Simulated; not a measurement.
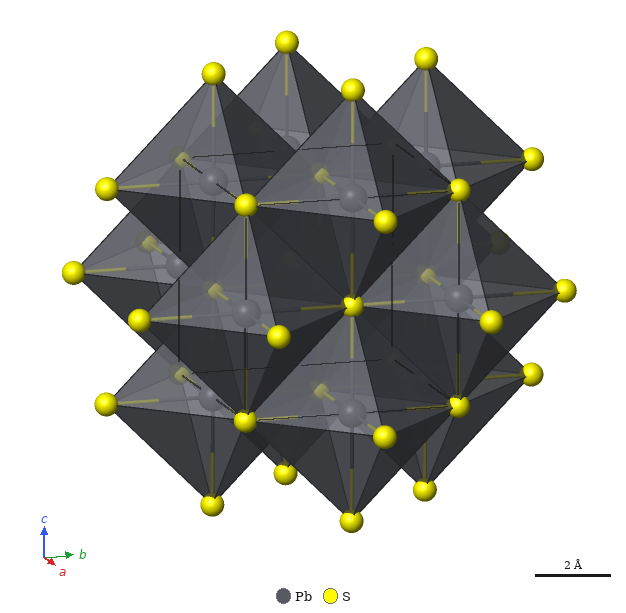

Polyhedral representation of a periodic structure, projected slightly off an axis. Lines trace the edges of the drawn cell (a repeat of the simulation cell). A few atoms beyond the faces are included.

PbS, a = 5.912 Å, b = 5.941 Å, c = 5.912 Å, α = 90.00°, β = 89.43°, γ = 90.00°. Strictly the space group is Imm2 (No. 44, within 0.01 Å). It is a distorted form of a face-centred cubic structure, space group Fm-3m (No. 225) within 0.25 Å: rock salt (NaCl type). It goes back to a structure listed in the Materials Project. The cell was then strained or its atoms displaced on purpose. It went into a calculation with the program.

This one geometry was computed with an electronic-structure code (DFT, plane waves, PAW) at three levels of theory: PBE, HSE06 and r2SCAN.

> How does the band gap change with the level of theory?

PBE: a gap of 0.29 eV, indirect; r2SCAN: a gap of 0.54 eV, indirect; HSE06: a gap of 0.71 eV, indirect.

> Collect the results in a table.

| level | cutoff (eV) | k-mesh of the run's cell | gap (eV) | pressure (GPa) |
| --- | --- | --- | --- | --- |
| PBE | 420 | 8×8×8 | 0.29 | 2.5 |
| HSE06 | 420 | 6×6×6 | 0.71 | 1.4 |
| r2SCAN | 500 | 8×8×8 | 0.54 | 1.6 |

Gaps are taken on the k-mesh, the band path or extra points of each run.

Wall time of the runs with 2 atoms in the input: PBE single point, 3.5 s; r2SCAN single point, 9 s; HSE06 single point, 78 s. They ran on 4 threads of Arm Neoverse V1. The times give a sense of scale, and aren't a controlled comparison. The hosts were shared, so the times are rough. The program was a development build.
